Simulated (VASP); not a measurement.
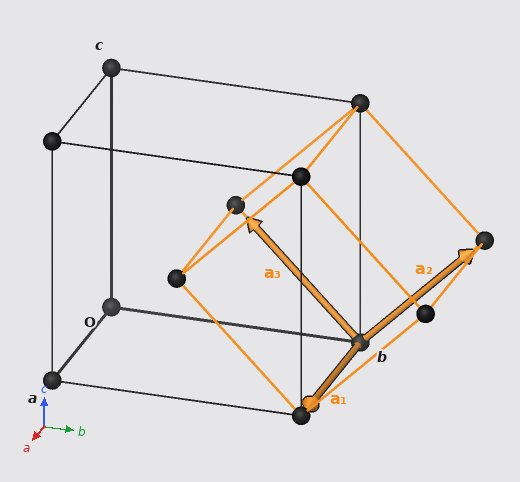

For BaTiO₃, an entry of the Crystallography Open Database, as set up for an electronic-structure calculation: the conventional cell (thin) and a primitive cell (coloured, vectors a₁, a₂, a₃, drawn from the corner at b), with the lattice points alone. All values are computed from the atomic coordinates in the standard setting (tolerance 0.002 Å).

a = 3.986 Å, b = 5.674 Å, c = 5.690 Å, α = 90.00°, β = 90.00°, γ = 90.00°.

What is the centring, and how are the primitive vectors built?

A, A-centred orthorhombic, with lattice points at (0, 0, 0), (0, 1/2, 1/2). a₁ = a; a₂ = 1/2 b + 1/2 c; a₃ = −1/2 b + 1/2 c.

Give the primitive cell's size and content.

Edges 3.986, 4.018, 4.018 Å; angles 89.83°, 90.00°, 90.00°; volume 64.34 Å³, 1/2 of the conventional cell; 5 of its 10 atoms.

Time and hardware: the PBEsol single point behind this (5 atoms in its input) took 49 s (wall time) on 2 MPI ranks of Intel Xeon Platinum 8488C (Sapphire Rapids). The command was `mpirun -np 2 vasp_std > vasp.out`. The host was shared with other jobs, which can slow a run.
